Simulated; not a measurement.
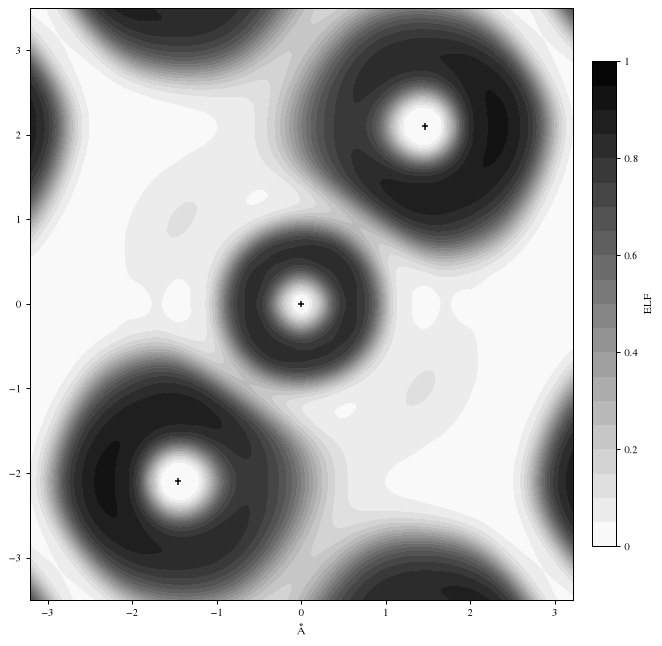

The electron localisation function on a plane through atoms (crosses mark nuclei in the plane).

Theory: DFT PBE+D3(BJ), scalar-relativistic, plane waves, PAW.

Candidates:
A. ZrS₂, a = 3.64 Å, b = 3.64 Å, c = 5.72 Å, α = 90.00°, β = 90.00°, γ = 120.00°. Space group P-3m1; a cell that goes back to a database of computed crystals (as listed there, or changed since), not necessarily the ambient phase.
B. Bi₂Te₃ (slab), a = 4.37 Å, b = 4.37 Å, c = 61.24 Å, α = 90.00°, β = 90.00°, γ = 120.00°. 

Which candidate gave the map?

Answer. Candidate A: ZrS₂ on the (110) plane of the conventional cell, which holds Zr and S. Zr–S (2.56 Å): the ELF peaks at about 0.85 in the valence shell of S, 0.8 Å from its nucleus, and is about 0.40 at the midpoint.

Of two timed runs behind this (PBE+D3(BJ) cell relaxation), the shorter needed 4.6 s of wall time and the longer 2.7 min, on 1 to 4 threads of Arm Neoverse V1 or Intel Xeon 6975P-C (Granite Rapids). Shared hosts; development build.
